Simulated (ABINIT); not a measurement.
## Run report: MoW, geometry relaxation (part 3 of 3)

The same run, continued: MoW (2 atoms in the cell); Kohn-Sham DFT of a periodic cell, LDA, JTH PAW LDA v2.0, no spin polarisation (ABINIT 10.8.3); cutoff 435.38 eV, 10×10×6 k-mesh, fermi-dirac of 0.05 eV. The structure derives from a Materials Project entry.

Geometry of the input (Å; fractional positions):
```
1.5793  -2.2343  0.0000
1.5793  2.2343  0.0000
0.0000  0.0000  4.4866
W  0.5000  0.5000  0.5000
Mo 0.0000  0.0000  0.0000
```

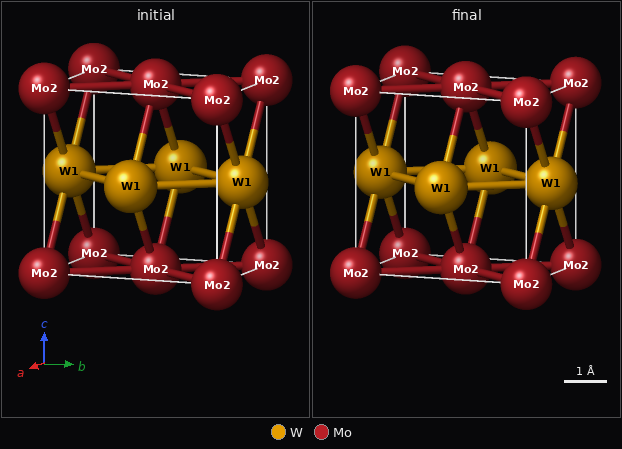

Figure 1. Before (left) and after (right) the relaxation, at one scale (ball-and-stick view of the cell 2 times as large as that of the calculation, set on its symmetry axes, seen slightly off an axis). Over 4 geometry steps the energy falls by 19.7 meV per atom. All forces vanish by symmetry, so only the cell relaxes. No atom moves by more than 0.005 Å relative to the cell. Cell: a 3.159 → 3.128 Å (−1.0 %), b 4.469 → 4.415 Å (−1.2 %), c 4.487 → 4.421 Å (−1.5 %). Volume −3.6 %. Among the contacts that change: W1–Mo2 2.743 → 2.708 Å, W1–W1 2.736 → 2.705 Å, Mo2–Mo2 2.736 → 2.705 Å. The space group stays Cmmm (No. 65). (Atoms are counted from 1 in the order of the input.)

Timing: the LDA cell relaxation behind this (2 atoms in its input) needed 1.9 min of wall time on one thread of AMD EPYC 9R45 (Zen 5). The command was `abinit run.abi > log 2>&1`. The host was shared with other jobs, which can slow a run.
